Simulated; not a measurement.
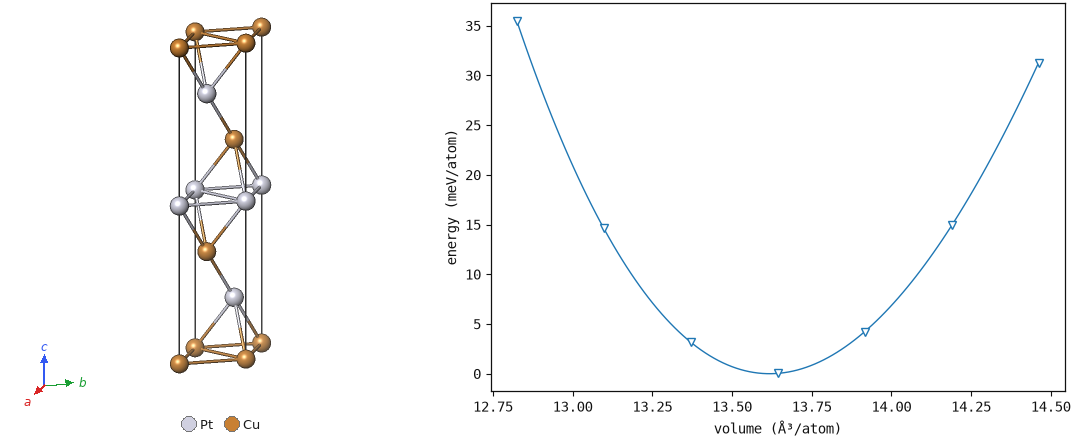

The plot gives the computed energy against volume for CuPt, space group R-3m (No. 166). The conventional cell is drawn beside the plot.

Structure:
```xyz
2
Lattice="1.3623 0.7865 4.2445 -1.3623 0.7865 4.2445 0.0000 -1.5730 4.2445" Properties=species:S:1:pos:R:3 pbc="T T T"
Pt    0.0000    0.0000    6.3667
Cu    0.0000    0.0000    0.0000
```

Calculation: all-electron LAPW DFT, no spin polarisation; energies at scaled volumes of the given cell, shape and fractions fixed, counted from the fit's minimum, third-order Birch-Murnaghan fit. Level: r2SCAN.

```csv
setting,value
k mesh,11×11×11
occupations,Fermi–Dirac
smearing width,0.05 eV
potentials,"all electron LAPW, scalar relativistic"
program settings,basis error eV/atom 0.001
```

This calculation gives: equilibrium volume 13.62 Å³/atom and bulk modulus 217 GPa.

Now Pt is replaced by Pd on all its sites, which gives CuPd in the same structure. What happens?

The equilibrium volume falls from 13.62 to 13.36 Å³/atom (−1.9 %) and the bulk modulus falls from 217 to 172 GPa (−21 %).

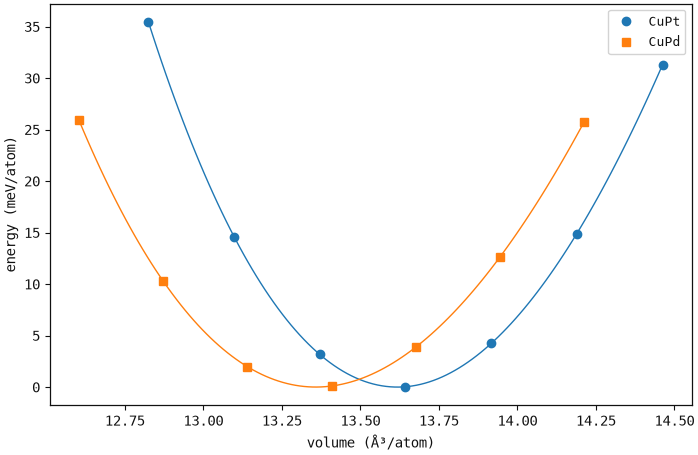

The two results together.

For CuPt, limits of the calculation: spin-orbit coupling left out, heavy elements; the atomic fractions, and in a volume scan the shape, are frozen while scaling, which makes layered, chain and framework solids too stiff.

For CuPd, limits of the calculation: the atomic fractions, and in a volume scan the shape, are frozen while scaling, which makes layered, chain and framework solids too stiff.

V0 and the bulk modulus come from third-order Birch–Murnaghan fits.

Cost: of two timed runs behind this (r2SCAN equation of state; inputs of 2 atoms), the shorter took 7.3 min of wall time and the longer 8.8 min, on one thread of Intel Xeon at 2.7 GHz. The hosts were shared, and the program was a development build.
